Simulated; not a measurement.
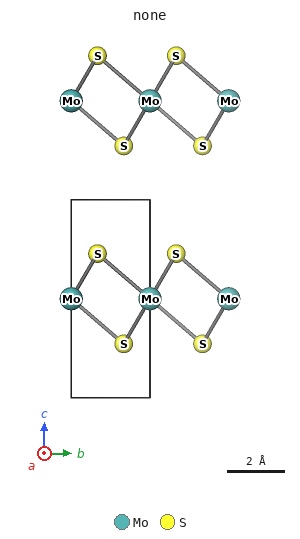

Solid MoS₂ (set up in P-3m1), relaxed (cell and atoms) with several dispersion corrections. The picture shows the result with none. A ball-and-stick model of the cell of the calculation, repeated 1 × 2 × 2 with one cell outlined, seen along the a axis.

Computed with an electronic-structure code: PBE, built-in PAW. (plane-wave cutoff 420 eV; k-point mesh 9 × 9 × 4; occupations fermi-dirac; smearing width 0.05 eV; no spin polarisation; cell and atoms relaxed; force threshold 0.01 eV/Å)

```json
{"dispersion correction": "D4", "volume (Å³/atom)": "?", "a (Å)": "?", "c (Å)": "?"}
{"dispersion correction": "none", "volume (Å³/atom)": "20.442", "a (Å)": "3.192", "c (Å)": "6.949"}
{"dispersion correction": "D3(BJ)-ATM", "volume (Å³/atom)": "17.136", "a (Å)": "3.177", "c (Å)": "5.880"}
{"dispersion correction": "D3(BJ)", "volume (Å³/atom)": "16.894", "a (Å)": "3.174", "c (Å)": "5.811"}
```

**Fill in the missing row.**

With D4 the volume falls between D3(BJ) (16.894) and D3(BJ)-ATM (17.136). The calculation gives 17.056 Å³/atom (a = 3.178 Å, c = 5.850 Å). In order of volume: D3(BJ) < D4 < D3(BJ)-ATM < none; the spread is 21.0 %.

Whether another phase lies lower wasn't checked.

Limits of the set-up: without a dispersion correction the spacing of layers or molecules that only dispersion holds together is unreliable.

Timing: 4 timed runs behind this (inputs of 3 atoms) needed 6.6 to 9.9 s of wall time each, on 2 threads of Intel Xeon 6975P-C (Granite Rapids). For example: PBE+D3(BJ) cell relaxation, 6.6 s; PBE+D4 cell relaxation, 6.8 s; PBE cell relaxation, 8.6 s. The times give a sense of scale, and aren't a controlled comparison. The hosts were shared with other jobs. The program was a development build.
